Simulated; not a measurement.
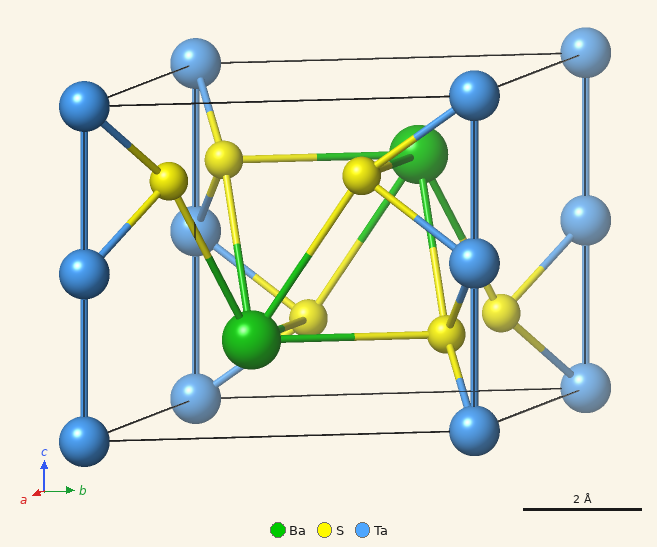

The figure gives a ball-and-stick picture of the atoms, viewed slightly off an axis. One conventional unit cell is framed, with atoms on its boundary repeated. Cell: a = 6.84 Å, b = 6.84 Å, c = 5.74 Å, α = 90.00°, β = 90.00°, γ = 120.00°.

The model is a structure as deposited in the Crystallography Open Database, scaled to 99.7 % of the listed volume; its atoms and cell weren't optimised. It went into a calculation with the program.

> State composition, symmetry and coordination.

The material is BaTaS3. The atoms follow space group P6_3/mmc (No. 194); the Bravais lattice is primitive hexagonal. Counting shared atoms by their share gives 2 Ba, 2 Ta, 6 S, or 10 atoms. Ba bonds to twelve S in an anticuboctahedral arrangement at about 3.4 to 3.5 Å. Each S has four Ba and two Ta in a distorted octahedral arrangement (about 3.4 to 3.5 Å to Ba, 2.5 Å to Ta). Ta is surrounded by six S and two Ta (about 2.5 Å to S, 2.9 Å to Ta). With all bonds counted the structure is a three-dimensional framework. Leaving out the bonds to Ba, what remains is TaS3 chains along [001].

Method: DFT, PAW plane waves, LDA, spin-orbit; a basis cut at 420 eV, a 6×6×6 k-point mesh, Fermi-Dirac smearing of 0.1 eV, no moments seeded, so the run stays non-magnetic, spinor wavefunctions.

> Does it come out as a metal, or with a gap?

No gap: in this calculation bands cross the Fermi level.

> State the Bader charges by element.

Ba +1.48 e; Ta +1.73 e; S -1.07 e.

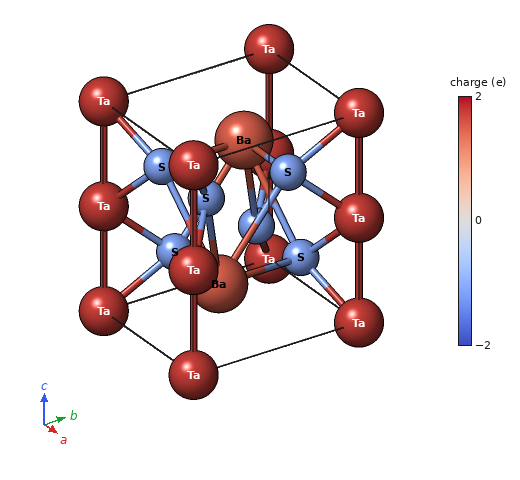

The atoms coloured by those charges. The run's cell of 10 atoms is drawn.

> Has the structure come to rest?

No. The largest force is 0.26 eV/Å, on S. The pressure is -2.9 GPa, so the cell would contract. The stress isn't hydrostatic: its largest component is 4.0 GPa in size.

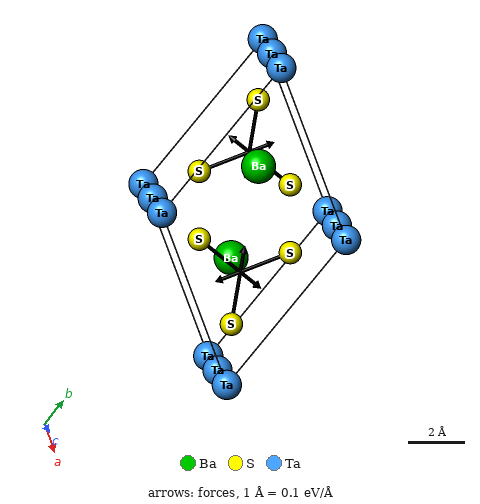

The forces as arrows. The run's cell of 10 atoms is drawn.

Run time: the run behind this (10 atoms in its input) took 2.1 min (wall time) on 4 threads (processor not recorded). The program was a development build.
